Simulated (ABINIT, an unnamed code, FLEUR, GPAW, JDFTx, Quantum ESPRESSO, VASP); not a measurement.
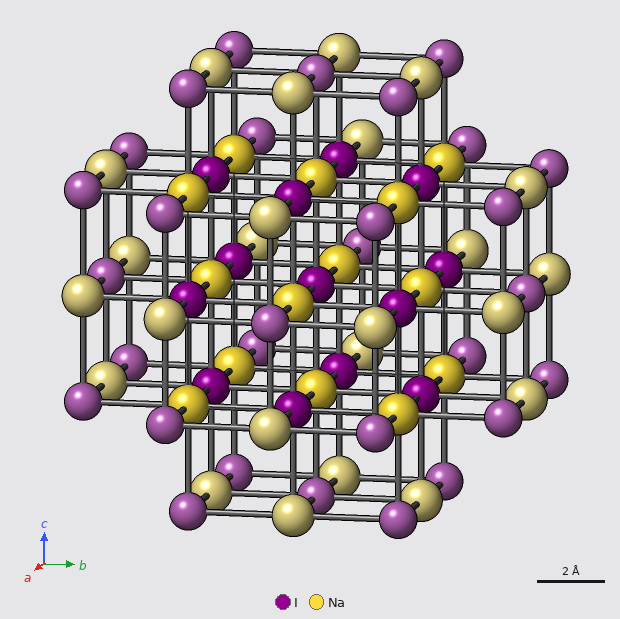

NaI, rock salt (NaCl type), space group Fm-3m (No. 225), a = 6.473 Å, b = 6.473 Å, c = 6.473 Å, α = 90.00°, β = 90.00°, γ = 90.00° (33.90 Å³/atom). Structure drawing (ball-and-stick), viewed slightly off an axis. The edges of the conventional unit cell are marked. The bonded neighbours beyond the faces are included, in fainter colours. The cell is a structure as deposited in the Crystallography Open Database.

The cell was scaled uniformly, at fixed shape and fractional positions, in eight programs or potential sets. Alike in all runs: functional PBE; k mesh 7 × 7 × 7 on the run's cell of 2 atoms; occupations fermi-dirac, width 0.05 eV; no spin polarisation; no spin-orbit coupling.

Energies from ABINIT (JTH PAW PBE v2.0):

```tsv
volume (Å³/atom)	E − E(lowest point) (meV/atom)
31.865	14.85
32.543	8.52
33.221	4.10
33.899	1.33
34.577	0.02
35.255	0.00
35.933	1.10
```

### What equilibrium volume and bulk modulus do these points give?

V0 = 34.93 Å³/atom (a0 = 6.538 Å), B0 = 14.5 GPa and B0′ = 5.8. V0 lies 3.0 % above the volume of the cell as given.

The same fit in all programs:

```tsv
program	V0 (Å³/atom)	a0 (Å)	B0 (GPa)	B0′
ABINIT (JTH PAW PBE v2.0)	34.93	6.538	14.5	5.8
unnamed code (unnamed-code PAW soft_1)	?	?	?	?
FLEUR (all-electron)	34.82	6.531	15.1	4.7
Quantum ESPRESSO (SSSP 1.3 efficiency)	34.88	6.535	15.1	4.7
unnamed-code LAPW (all-electron)	34.81	6.530	15.1	4.7
VASP (PBE potentials, release 64 I, Na_pv)	34.84	6.532	15.1	4.7
GPAW (PAW data 1.2.1)	34.84	6.532	15.0	4.7
JDFTx (PseudoDojo 0.5 standard)	34.79	6.529	15.1	4.8
```

### What does the unnamed code (unnamed-code PAW soft_1) give?

V0 = 34.79 Å³/atom, a0 = 6.529 Å, B0 = 15.1 GPa and B0′ = 4.7. The other rows span 34.79 to 34.93 Å³/atom and 14.5 to 15.1 GPa.

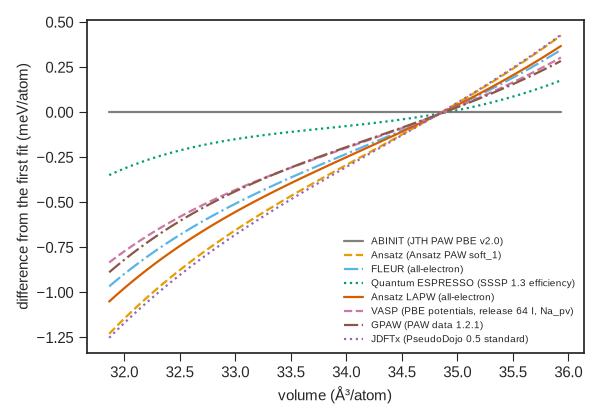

Each fitted curve, counted from its own minimum, less that of ABINIT (JTH PAW PBE v2.0). With one functional throughout, the spread comes from potentials, basis sets and numerical settings; B0′ is uncertain by a few tenths over so narrow a range. That of ABINIT (JTH PAW PBE v2.0) lies further off, for reasons not traced.

Wall time of runs with 2 atoms in the input: PBE equation of state in the unnamed code (2 runs), 8.9 to 20 s each on one thread. The hosts were shared with other jobs. The unnamed code was a development build. Quantum ESPRESSO was version 7.5.
